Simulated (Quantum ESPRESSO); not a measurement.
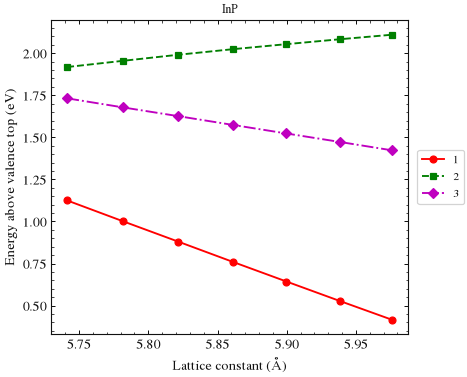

Lowest conduction level at each named k point, counted from the valence-band top at Γ. The curves are numbered.

System: zincblende InP, space group F-43m (No. 216), 2 atoms in the primitive cell. The cell is scaled uniformly. Computed with Quantum ESPRESSO: r2SCAN, SG15 PBE 1.2, no spin polarisation, no spin-orbit coupling, 6×6×6 k mesh, 952 eV cutoff.

> Which curve belongs to which k point: L, X and Γ?

1 is Γ; 2 is X; 3 is L. Γ falls by 0.70 eV, L falls by 0.31 eV and X rises by 0.19 eV.

> Which of these conduction levels is lowest, and does that change?

The lowest is the one at Γ, over the whole range, so among these points the gap stays direct.

The potentials were made for another functional. Spin-orbit coupling is left out, which matters for In. LDA, GGA and most meta-GGA functionals understate gaps.

Timing: 7 timed runs behind this (r2SCAN single point; inputs of 2 atoms) took 2.7 to 2.9 min of wall time each (median 2.8 min), on 4 MPI ranks of Arm Neoverse N1. The hosts were shared with other jobs, which can slow a run. The version of Quantum ESPRESSO was 7.5.
